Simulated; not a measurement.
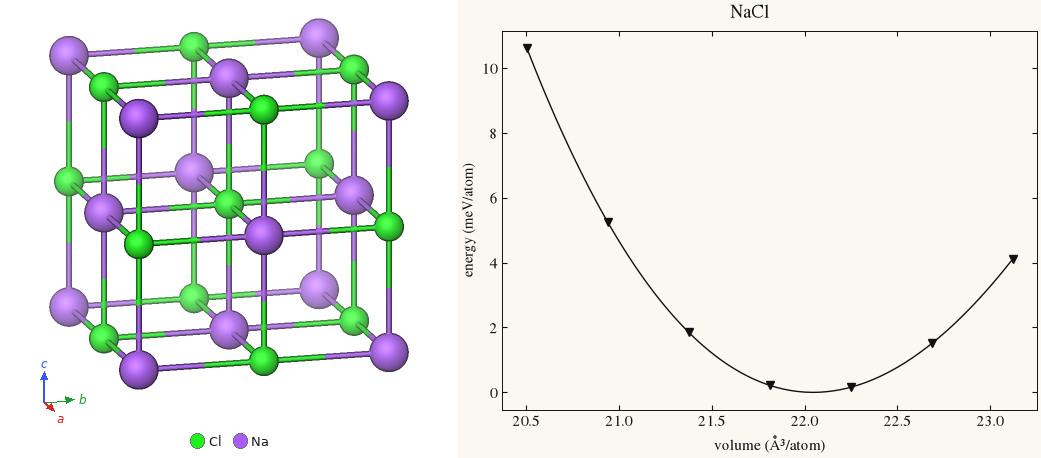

The picture above shows the energy against volume for NaCl, space group Fm-3m (No. 225). The conventional cell is drawn beside the plot.

Structure:
```
CELL_PARAMETERS angstrom
0.00000 2.79406 2.79406
2.79406 0.00000 2.79406
2.79406 2.79406 0.00000
ATOMIC_POSITIONS crystal
Cl 0.50000 0.50000 0.50000
Na 0.00000 0.00000 0.00000
```

Calculation: plane-wave DFT, no spin polarisation; energies at scaled volumes of the given cell, shape and fractions fixed, counted from the fit's minimum, third-order Birch-Murnaghan fit. Level: r2SCAN.

```json
{"setting": "k mesh", "value": "8×8×8"}
{"setting": "occupations", "value": "Fermi–Dirac"}
{"setting": "smearing width", "value": "0.05 eV"}
{"setting": "potentials", "value": "built-in PAW"}
{"setting": "wave cutoff", "value": "500 eV"}
{"setting": "density cutoff", "value": "2000 eV"}
```

This calculation gives: equilibrium volume 22.05 Å³/atom and bulk modulus 27.5 GPa.

Now Cl is replaced by H on all its sites, which gives NaH in the same structure. The second calculation uses k mesh 9×9×9. How do these quantities change?

The equilibrium volume falls from 22.05 to 13.78 Å³/atom (−38 %) and the bulk modulus falls from 27.5 to 24.4 GPa (−11 %).

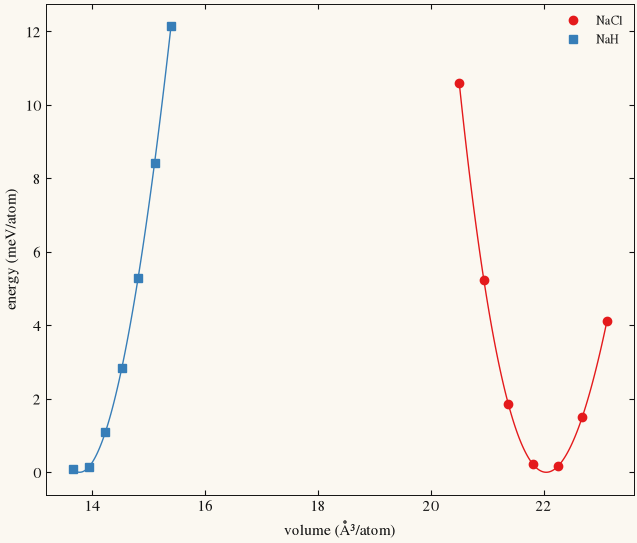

The two results together.

V0 and the bulk modulus come from third-order Birch–Murnaghan fits.

Cost: of two timed runs behind this (r2SCAN equation of state; inputs of 2 atoms), the shorter took 9.6 s of wall time and the longer 13 s, on 1 to 2 threads of Arm Neoverse V1 or Intel Xeon at 2.3 GHz. The hosts were shared, and the program was a development build.
